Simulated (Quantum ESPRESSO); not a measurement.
**Electronic-structure run of HfN (part 1 of 2)**

HfN (Fm-3m, 2 atoms in the cell), computed with Kohn-Sham DFT of a periodic cell, PBE, PseudoDojo 0.4.1 SR PBE standard, no spin polarisation (Quantum ESPRESSO 7.5).

The structure derives from an entry of the Crystallography Open Database.

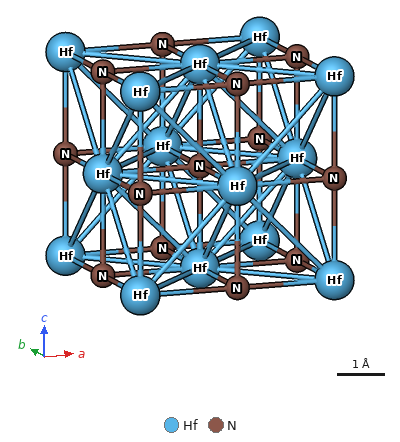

*The structure (ball-and-stick view of the cell 4 times as large as that of the calculation, set on its symmetry axes, seen slightly off an axis). An atom can appear more than once, as a periodic image.*

### Input file
```
&CONTROL
  calculation = 'scf'
  prefix = 'pwscf'
  outdir = './tmp'
  pseudo_dir = './pseudo'
  tprnfor = .true.
  tstress = .true.
  disk_io = 'low'
/
&SYSTEM
  ibrav = 0
  A = 3.1904658
  nat = 2
  ntyp = 2
  ecutwfc = 84
  nbnd = 15
  occupations = 'smearing'
  smearing = 'fd'
  degauss = 0.00367493
/
&ELECTRONS
  conv_thr = 4d-10
  electron_maxstep = 120
  mixing_beta = 0.5
/
ATOMIC_SPECIES
Hf   178.4900 Hf.upf
N     14.0070 N.upf
CELL_PARAMETERS alat
   0.0000000000    0.7071067805    0.7071067805
   0.7071067805    0.0000000000    0.7071067805
   0.7071067805    0.7071067805    0.0000000000
ATOMIC_POSITIONS alat
Hf     0.0000000000    0.0000000000    0.0000000000
N      0.7071067805    0.7071067805    0.7071067805
K_POINTS automatic
10 10 10 0 0 0
```

### File bands.in
```
&CONTROL
  calculation = 'bands'
  prefix = 'pwscf'
  outdir = './tmp'
  pseudo_dir = './pseudo'
  disk_io = 'low'
  verbosity = 'high'
/
&SYSTEM
  ibrav = 0
  A = 3.1904658
  nat = 2
  ntyp = 2
  ecutwfc = 84
  nbnd = 15
  occupations = 'smearing'
  smearing = 'fd'
  degauss = 0.00367493
/
&ELECTRONS
  conv_thr = 1d-08
  electron_maxstep = 120
  mixing_beta = 0.5
  diago_full_acc = .true.
  startingwfc = 'random'
/
ATOMIC_SPECIES
Hf   178.4900 Hf.upf
N     14.0070 N.upf
CELL_PARAMETERS alat
   0.0000000000    0.7071067805    0.7071067805
   0.7071067805    0.0000000000    0.7071067805
   0.7071067805    0.7071067805    0.0000000000
ATOMIC_POSITIONS alat
Hf     0.0000000000    0.0000000000    0.0000000000
N      0.7071067805    0.7071067805    0.7071067805
K_POINTS crystal
60
 0.0000000000  0.0000000000  0.0000000000 1
 0.0625000000  0.0000000000  0.0625000000 1
 0.1250000000  0.0000000000  0.1250000000 1
 0.1875000000  0.0000000000  0.1875000000 1
 0.2500000000  0.0000000000  0.2500000000 1
 0.3125000000  0.0000000000  0.3125000000 1
 0.3750000000  0.0000000000  0.3750000000 1
 0.4375000000  0.0000000000  0.4375000000 1
 0.5000000000  0.0000000000  0.5000000000 1
 0.5000000000  0.0625000000  0.5625000000 1
 0.5000000000  0.1250000000  0.6250000000 1
 0.5000000000  0.1875000000  0.6875000000 1
 0.5000000000  0.2500000000  0.7500000000 1
 0.4375000000  0.3125000000  0.7500000000 1
 0.3750000000  0.3750000000  0.7500000000 1
 0.3375000000  0.3375000000  0.6750000000 1
 0.3000000000  0.3000000000  0.6000000000 1
 0.2625000000  0.2625000000  0.5250000000 1
 0.2250000000  0.2250000000  0.4500000000 1
 0.1875000000  0.1875000000  0.3750000000 1
 0.1500000000  0.1500000000  0.3000000000 1
 0.1125000000  0.1125000000  0.2250000000 1
 0.0750000000  0.0750000000  0.1500000000 1
 0.0375000000  0.0375000000  0.0750000000 1
 0.0000000000  0.0000000000  0.0000000000 1
 0.0625000000  0.0625000000  0.0625000000 1
 0.1250000000  0.1250000000  0.1250000000 1
 0.1875000000  0.1875000000  0.1875000000 1
 0.2500000000  0.2500000000  0.2500000000 1
 0.3125000000  0.3125000000  0.3125000000 1
 0.3750000000  0.3750000000  0.3750000000 1
 0.4375000000  0.4375000000  0.4375000000 1
 0.5000000000  0.5000000000  0.5000000000 1
 0.5250000000  0.4500000000  0.5250000000 1
 0.5500000000  0.4000000000  0.5500000000 1
 0.5750000000  0.3500000000  0.5750000000 1
 0.6000000000  0.3000000000  0.6000000000 1
 0.6250000000  0.2500000000  0.6250000000 1
 0.5833333333  0.2500000000  0.6666666667 1
 0.5416666667  0.2500000000  0.7083333333 1
 0.5000000000  0.2500000000  0.7500000000 1
 0.5000000000  0.2857142857  0.7142857143 1
 0.5000000000  0.3214285714  0.6785714286 1
 0.5000000000  0.3571428571  0.6428571429 1
 0.5000000000  0.3928571429  0.6071428571 1
 0.5000000000  0.4285714286  0.5714285714 1
 0.5000000000  0.4642857143  0.5357142857 1
 0.5000000000  0.5000000000  0.5000000000 1
 0.4821428571  0.4821428571  0.5357142857 1
 0.4642857143  0.4642857143  0.5714285714 1
 0.4464285714  0.4464285714  0.6071428571 1
 0.4285714286  0.4285714286  0.6428571429 1
 0.4107142857  0.4107142857  0.6785714286 1
 0.3928571429  0.3928571429  0.7142857143 1
 0.3750000000  0.3750000000  0.7500000000 1
 0.6250000000  0.2500000000  0.6250000000 1
 0.5937500000  0.1875000000  0.5937500000 1
 0.5625000000  0.1250000000  0.5625000000 1
 0.5312500000  0.0625000000  0.5312500000 1
 0.5000000000  0.0000000000  0.5000000000 1
```

Run on 1 thread of Arm Neoverse V1, 24 GiB of memory available, shared host.

Launch command:
```bash
OMP_NUM_THREADS=1 pw.x -in pw.in > pw.out
OMP_NUM_THREADS=1 pw.x -in bands.in > bands.out
```

### Output
```
This program is part of the open-source Quantum ESPRESSO suite
     for quantum simulation of materials; please cite
         "P. Giannozzi et al., J. Phys.:Condens. Matter 21 395502 (2009);
         "P. Giannozzi et al., J. Phys.:Condens. Matter 29 465901 (2017);
         "P. Giannozzi et al., J. Chem. Phys. 152 154105 (2020);
          URL
     in publications or presentations arising from this work. More details at

     Message from routine setup:
     using ibrav=0 with symmetry is DISCOURAGED, use correct ibrav instead

     G-vector sticks info
     --------------------
     sticks:   dense  smooth     PW     G-vecs:    dense   smooth      PW
     Sum         847     847    253                16145    16145    2733

     Using Slab Decomposition

     bravais-lattice index     =            0
     lattice parameter (alat)  =       6.0291  a.u.
     unit-cell volume          =     154.9687 (a.u.)^3
     number of atoms/cell      =            2
     number of atomic types    =            2
     number of electrons       =        17.00
     number of Kohn-Sham states=           15
     kinetic-energy cutoff     =      84.0000  Ry
     charge density cutoff     =     336.0000  Ry
     scf convergence threshold =      4.0E-10
     mixing beta               =       0.5000
     number of iterations used =            8  plain     mixing
     Exchange-correlation= PBE
                           (   1   4   3   4   0   0   0)

     celldm(1)=   6.029107  celldm(2)=   0.000000  celldm(3)=   0.000000
     celldm(4)=   0.000000  celldm(5)=   0.000000  celldm(6)=   0.000000

     crystal axes: (cart. coord. in units of alat)
               a(1) = (   0.000000   0.707107   0.707107 )
               a(2) = (   0.707107   0.000000   0.707107 )
               a(3) = (   0.707107   0.707107   0.000000 )

     reciprocal axes: (cart. coord. in units 2 pi/alat)
               b(1) = ( -0.707107  0.707107  0.707107 )
               b(2) = (  0.707107 -0.707107  0.707107 )
               b(3) = (  0.707107  0.707107 -0.707107 )

     PseudoPot. # 1 for Hf read from file:
     Hf.upf
     Pseudo is Norm-conserving + core correction, Zval = 12.0
     Generated using ONCVPSP code by D. R. Hamann
     Using radial grid of 1656 points,  8 beta functions with:
                l(1) =   0
                l(2) =   0
                l(3) =   1
                l(4) =   1
                l(5) =   2
                l(6) =   2
                l(7) =   3
                l(8) =   3

     PseudoPot. # 2 for N  read from file:
     N.upf
     Pseudo is Norm-conserving + core correction, Zval =  5.0
     Generated using ONCVPSP code by D. R. Hamann
     Using radial grid of 1058 points,  4 beta functions with:
                l(1) =   0
                l(2) =   0
                l(3) =   1
                l(4) =   1

     atomic species   valence    mass     pseudopotential
     Hf               12.00   178.49000     Hf( 1.00)
     N                 5.00    14.00700     N ( 1.00)

     48 Sym. Ops., with inversion, found

   Cartesian axes

     site n.     atom                  positions (alat units)
         1        Hf     tau(   1) = (   0.0000000   0.0000000   0.0000000  )
         2        N      tau(   2) = (   0.7071068   0.7071068   0.7071068  )

     number of k points=    47  Fermi-Dirac smearing, width (Ry)=  0.0037
                       cart. coord. in units 2pi/alat
        k(    1) = (   0.0000000   0.0000000   0.0000000), wk =   0.0020000
        k(    2) = (   0.0707107   0.0707107  -0.0707107), wk =   0.0160000
        k(    3) = (   0.1414214   0.1414214  -0.1414214), wk =   0.0160000
        k(    4) = (   0.2121320   0.2121320  -0.2121320), wk =   0.0160000
        k(    5) = (   0.2828427   0.2828427  -0.2828427), wk =   0.0160000
        k(    6) = (  -0.3535534  -0.3535534   0.3535534), wk =   0.0080000
        k(    7) = (   0.1414214  -0.0000000   0.0000000), wk =   0.0120000
        k(    8) = (   0.2121320   0.0707107  -0.0707107), wk =   0.0480000
        k(    9) = (   0.2828427   0.1414214  -0.1414214), wk =   0.0480000
        k(   10) = (   0.3535534   0.2121320  -0.2121320), wk =   0.0480000
        k(   11) = (  -0.2828427  -0.4242641   0.4242641), wk =   0.0480000
        k(   12) = (  -0.2121320  -0.3535534   0.3535534), wk =   0.0480000
        k(   13) = (  -0.1414214  -0.2828427   0.2828427), wk =   0.0480000
        k(   14) = (  -0.0707107  -0.2121320   0.2121320), wk =   0.0480000
        k(   15) = (   0.0000000  -0.1414214   0.1414214), wk =   0.0240000
        k(   16) = (   0.2828427  -0.0000000   0.0000000), wk =   0.0120000
        k(   17) = (   0.3535534   0.0707107  -0.0707107), wk =   0.0480000
        k(   18) = (   0.4242641   0.1414214  -0.1414214), wk =   0.0480000
        k(   19) = (  -0.2121320  -0.4949747   0.4949747), wk =   0.0480000
        k(   20) = (  -0.1414214  -0.4242641   0.4242641), wk =   0.0480000
        k(   21) = (  -0.0707107  -0.3535534   0.3535534), wk =   0.0480000
        k(   22) = (   0.0000000  -0.2828427   0.2828427), wk =   0.0240000
        k(   23) = (   0.4242641   0.0000000  -0.0000000), wk =   0.0120000
        k(   24) = (   0.4949747   0.0707107  -0.0707107), wk =   0.0480000
        k(   25) = (  -0.1414214  -0.5656854   0.5656854), wk =   0.0480000
        k(   26) = (  -0.0707107  -0.4949747   0.4949747), wk =   0.0480000
        k(   27) = (  -0.0000000  -0.4242641   0.4242641), wk =   0.0240000
        k(   28) = (   0.5656854  -0.0000000   0.0000000), wk =   0.0120000
        k(   29) = (  -0.0707107  -0.6363961   0.6363961), wk =   0.0480000
        k(   30) = (   0.0000000  -0.5656854   0.5656854), wk =   0.0240000
        k(   31) = (  -0.7071068   0.0000000   0.0000000), wk =   0.0060000
        k(   32) = (   0.2828427   0.1414214   0.0000000), wk =   0.0480000
        k(   33) = (   0.3535534   0.2121320  -0.0707107), wk =   0.0960000
        k(   34) = (  -0.2828427  -0.4242641   0.5656854), wk =   0.0960000
        k(   35) = (  -0.2121320  -0.3535534   0.4949747), wk =   0.0480000
        k(   36) = (   0.4242641   0.1414214  -0.0000000), wk =   0.0480000
        k(   37) = (  -0.2121320  -0.4949747   0.6363961), wk =   0.0960000
        k(   38) = (  -0.1414214  -0.4242641   0.5656854), wk =   0.0960000
        k(   39) = (  -0.0707107  -0.3535534   0.4949747), wk =   0.0960000
        k(   40) = (   0.0000000  -0.2828427   0.4242641), wk =   0.0480000
        k(   41) = (  -0.1414214  -0.5656854   0.7071068), wk =   0.0480000
        k(   42) = (  -0.0707107  -0.4949747   0.6363961), wk =   0.0960000
        k(   43) = (   0.0000000  -0.4242641   0.5656854), wk =   0.0480000
        k(   44) = (  -0.7071068   0.1414214   0.0000000), wk =   0.0240000
        k(   45) = (  -0.1414214  -0.4242641   0.7071068), wk =   0.0480000
        k(   46) = (  -0.0707107  -0.3535534   0.6363961), wk =   0.0480000
        k(   47) = (  -0.7071068   0.2828427   0.0000000), wk =   0.0240000

     Dense  grid:    16145 G-vectors     FFT dimensions: (  36,  36,  36)

     Initial potential from superposition of free atoms

     starting charge      16.9981, renormalised to      17.0000
     Starting wfcs are   14 randomized atomic wfcs +    1 random wfcs

     Self-consistent Calculation

     iteration #  1     ecut=    84.00 Ry     beta= 0.50
     Davidson diagonalization with overlap
     ethr =  1.00E-02,  avg # of iterations =  4.3

     total energy              =    -133.62074522 Ry
     estimated scf accuracy    <       0.53672858 Ry

     iteration #  2     ecut=    84.00 Ry     beta= 0.50
     Davidson diagonalization with overlap
     ethr =  3.16E-03,  avg # of iterations =  2.0

     total energy              =    -133.77855069 Ry
     estimated scf accuracy    <       0.25193349 Ry

     iteration #  3     ecut=    84.00 Ry     beta= 0.50
     Davidson diagonalization with overlap
     ethr =  1.48E-03,  avg # of iterations =  1.3

     total energy              =    -133.82370845 Ry
     estimated scf accuracy    <       0.00338113 Ry

     iteration #  4     ecut=    84.00 Ry     beta= 0.50
     Davidson diagonalization with overlap
     ethr =  1.99E-05,  avg # of iterations =  3.2

     total energy              =    -133.82412900 Ry
     estimated scf accuracy    <       0.00297597 Ry

     iteration #  5     ecut=    84.00 Ry     beta= 0.50
     Davidson diagonalization with overlap
     ethr =  1.75E-05,  avg # of iterations =  1.0

     total energy              =    -133.82414093 Ry
     estimated scf accuracy    <       0.00023932 Ry

     iteration #  6     ecut=    84.00 Ry     beta= 0.50
     Davidson diagonalization with overlap
     ethr =  1.41E-06,  avg # of iterations =  2.0

     total energy              =    -133.82413694 Ry
     estimated scf accuracy    <       0.00005435 Ry

     iteration #  7     ecut=    84.00 Ry     beta= 0.50
     Davidson diagonalization with overlap
     ethr =  3.20E-07,  avg # of iterations =  1.4

     total energy              =    -133.82413205 Ry
     estimated scf accuracy    <       0.00001679 Ry

     iteration #  8     ecut=    84.00 Ry     beta= 0.50
     Davidson diagonalization with overlap
     ethr =  9.88E-08,  avg # of iterations =  2.0

     total energy              =    -133.82413357 Ry
     estimated scf accuracy    <       0.00000016 Ry

     iteration #  9     ecut=    84.00 Ry     beta= 0.50
     Davidson diagonalization with overlap
     ethr =  9.54E-10,  avg # of iterations =  2.8

     total energy              =    -133.82413364 Ry
     estimated scf accuracy    <       0.00000001 Ry

     iteration # 10     ecut=    84.00 Ry     beta= 0.50
     Davidson diagonalization with overlap
     ethr =  7.89E-11,  avg # of iterations =  1.6

     total energy              =    -133.82413362 Ry
     estimated scf accuracy    <       0.00000003 Ry

     iteration # 11     ecut=    84.00 Ry     beta= 0.50
     Davidson diagonalization with overlap
     ethr =  7.89E-11,  avg # of iterations =  2.0
```

Run time: the PBE band structure behind this (2 atoms in its input) needed 51 s (wall time) on one thread of Arm Neoverse V1. The machine was shared, so the time is rough.
